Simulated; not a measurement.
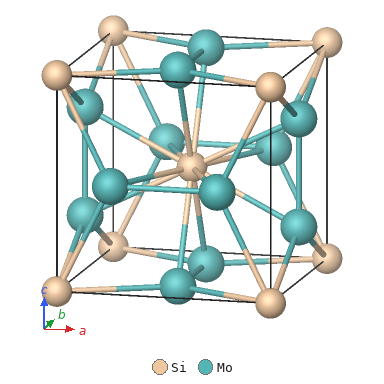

System: a slab cut from SiMo₃ (slab content Si₆Mo₁₈), space group Pm-3n (No. 223). The picture shows the bulk cell.

The given structure:
```xyz
8
Lattice="4.8616 0.0000 0.0000 0.0000 4.8616 0.0000 0.0000 0.0000 4.8616" Properties=species:S:1:pos:R:3 pbc="T T T"
Si    0.0000    0.0000    0.0000
Si    2.4308    2.4308    2.4308
Mo    1.2154    0.0000    2.4308
Mo    2.4308    3.6462    0.0000
Mo    3.6462    0.0000    2.4308
Mo    2.4308    1.2154    0.0000
Mo    0.0000    2.4308    3.6462
Mo    0.0000    2.4308    1.2154
```

Input of one of the runs behind the figure:
```
crystal:
  lattice:
    - [4.8615851671, 0.0, 0.0]
    - [0.0, 4.8615851671, 0.0]
    - [0.0, 0.0, 28.3693592096]
  atoms:
    - { symbol: Mo, position: [0.0, 0.5, 0.2643697358] }
    - { symbol: Si, position: [0.5, 0.5, 0.307211602] }
    - { symbol: Mo, position: [0.25, 0.0, 0.307211602] }
    - { symbol: Mo, position: [0.75, 0.0, 0.307211602] }
    - { symbol: Mo, position: [0.0, 0.5, 0.3500534683] }
    - { symbol: Si, position: [0.0, 0.0, 0.3928953345] }
    - { symbol: Mo, position: [0.5, 0.25, 0.3928953345] }
    - { symbol: Mo, position: [0.5, 0.75, 0.3928953345] }
    - { symbol: Mo, position: [0.0, 0.5, 0.4357372007] }
    - { symbol: Si, position: [0.5, 0.5, 0.4785790669] }
    - { symbol: Mo, position: [0.25, 0.0, 0.4785790669] }
    - { symbol: Mo, position: [0.75, 0.0, 0.4785790669] }
    - { symbol: Mo, position: [0.0, 0.5, 0.5214209331] }
    - { symbol: Si, position: [0.0, 0.0, 0.5642627993] }
    - { symbol: Mo, position: [0.5, 0.25, 0.5642627993] }
    - { symbol: Mo, position: [0.5, 0.75, 0.5642627993] }
    - { symbol: Mo, position: [0.0, 0.5, 0.6071046655] }
    - { symbol: Si, position: [0.5, 0.5, 0.6499465317] }
    - { symbol: Mo, position: [0.25, 0.0, 0.6499465317] }
    - { symbol: Mo, position: [0.75, 0.0, 0.6499465317] }
    - { symbol: Mo, position: [0.0, 0.5, 0.692788398] }
    - { symbol: Si, position: [0.0, 0.0, 0.7356302642] }
    - { symbol: Mo, position: [0.5, 0.25, 0.7356302642] }
    - { symbol: Mo, position: [0.5, 0.75, 0.7356302642] }
basis:
  ecutwfc: 420
kpoints:
  mp_grid: { grid: [7, 7, 1] }
hamiltonian:
  xc: pbesol
scf:
  occupations: { method: gaussian, width: 0.1 }
output:
  forces: true
  eigenvalues: true
  write_density: true
  write_potential: true
  elf: true
  volumetric_format: npy
relax:
  adjacent_minimum: "off"
  f_tol: 0.02
  max_steps: 60
efield:
  axis: 3
  dipole_correction: true
  ramp_width: 0.04
```

Run as:
```bash
dft run input.yaml --threads 2 --pin off --max-ram 5120MiB --backend cpu --events-out ev --progress --plain --runs-dir out
```

Method: spacing and rumpling of the atomic planes of a slab cut from the relaxed bulk cell along the Miller plane (conventional indices), bottom to top, after all atoms relax, plane waves with PAW datasets, Γ-centred k mesh. Level: PBEsol, no spin polarisation.

space group in which the indices count 223; Miller index h 1; Miller index k 0; Miller index l 0; top plane SiMo2; bottom plane Mo; planes 12; surface cell (1, 1); slab thickness as cut 13.37 Å; vacuum 15 Å; surface area 23.64 Å²; surface a 4.862 Å; surface b 4.862 Å; surface angle 90 °; slab atoms 24; wave cutoff 420 eV; k mesh 7×7×1; occupations Gaussian; smearing width 0.1 eV; boundary dipole corrected.

Describe the result: the spacing change of each pair of planes. The cases: 1–2; 2–3; 3–4; 4–5; 5–6; 6–7; 7–8; 8–9; 9–10; 10–11; 11–12.

The least value, −0.352 Å, is that of 11–12, and the largest, 0.239 Å, that of 10–11.

| pair of planes | spacing change (Å) | spacing to next (Å) | content of the two planes |
| --- | --- | --- | --- |
| 1–2 | −0.164 | 1.052 | Mo and SiMo2 |
| 2–3 | 0.019 | 1.234 | SiMo2 and Mo |
| 3–4 | −0.027 | 1.189 | Mo and SiMo2 |
| 4–5 | 0.058 | 1.273 | SiMo2 and Mo |
| 5–6 | −0.055 | 1.160 | Mo and SiMo2 |
| 6–7 | 0.031 | 1.246 | SiMo2 and Mo |
| 7–8 | −0.046 | 1.169 | Mo and SiMo2 |
| 8–9 | 0.119 | 1.335 | SiMo2 and Mo |
| 9–10 | −0.150 | 1.065 | Mo and SiMo2 |
| 10–11 | 0.239 | 1.454 | SiMo2 and Mo |
| 11–12 | −0.352 | 0.863 | Mo and SiMo2 |

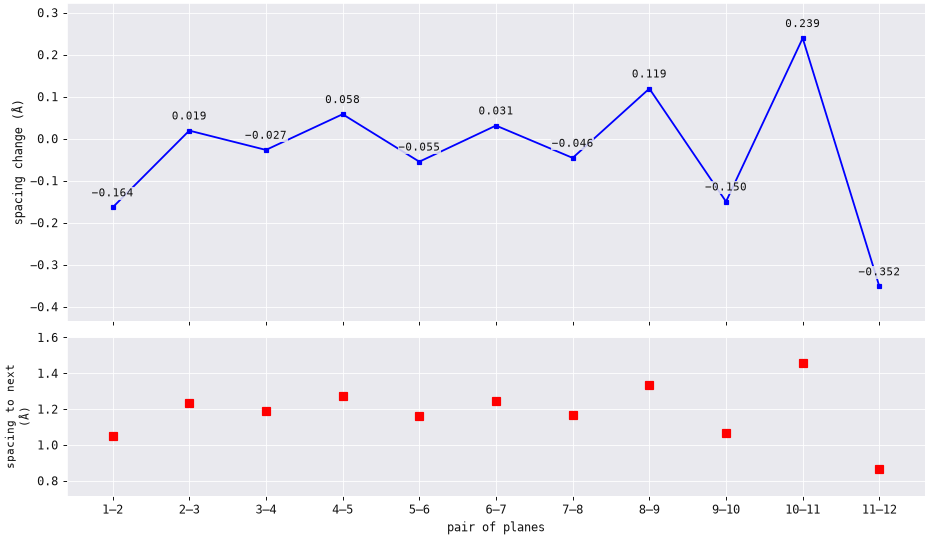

Caveats: xc potential rough in thin density.

Wall time of the runs: PBEsol single point (2 runs, 8 to 24 atoms), 2.1 to 87 s each on 2 threads of Intel Xeon 6975P-C (Granite Rapids); PBEsol cell relaxation (8 atoms), 53 s on 2 threads of Intel Xeon Platinum 8259CL (Skylake/Cascade Lake); PBEsol relaxation (24 atoms), 8.2 min on 2 threads of Intel Xeon 6975P-C (Granite Rapids). The times give a sense of scale, and aren't a controlled comparison. The hosts were shared with other jobs. The program was a development build.
